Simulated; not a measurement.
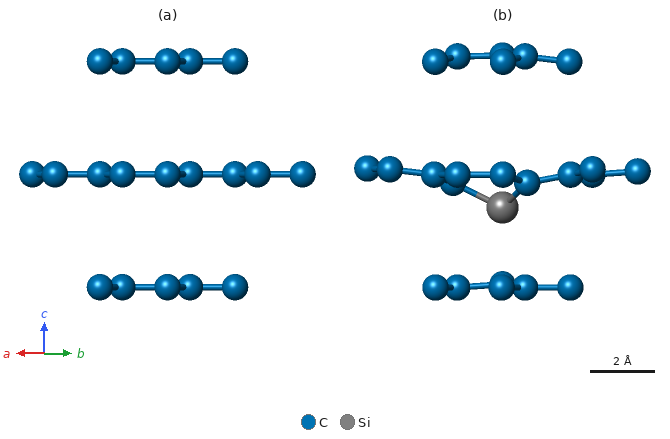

Left: perfect C. Right: the same region with one point defect, after relaxing the atoms in a supercell of 18 sites. The picture is a ball-and-stick view of the atoms within 4.4 Å of one point, in a slice 5.0 Å thick across the line of sight, seen along [110].

Method: DFT PBE+D3(BJ), scalar-relativistic, plane waves, PAW. Settings: plane-wave cutoff 420 eV; k-point mesh 5 × 5 × 5; occupations gaussian; smearing width 0.1 eV; no spin polarisation. The cell is small and the k-mesh coarse, so the numbers are rough. The axes drawn are those of the host's conventional cell.

What kind of defect was made?

A carbon atom is replaced by silicon.

The charge state of the cell is 0.

What does the relaxation do around it?

In the host the C atom has 3 C at 1.42 Å; the Si atom ends with 3 C at 1.75 Å. Of the host's atoms, a carbon atom moves furthest from its site, by 0.30 Å. The Si atom itself moves about 1.04 Å from where it was put, the exact value depending on how a shift of the host is counted. Relaxing the atoms from the host's sites lowers the energy by 7.16 eV. At a tolerance of 0.02 Å the relaxed supercell has space group R3m.

Wall-clock times with 18 atoms in the input, where recorded: PBE+D3(BJ) single point, 2.2 s on 4 threads of Arm Neoverse V2; PBE+D3(BJ) relaxation, 1.7 min on 4 threads of Intel Xeon Platinum 8259CL (Skylake/Cascade Lake). Each time covers all that its run computed. The machines were shared, and the program was a development build.
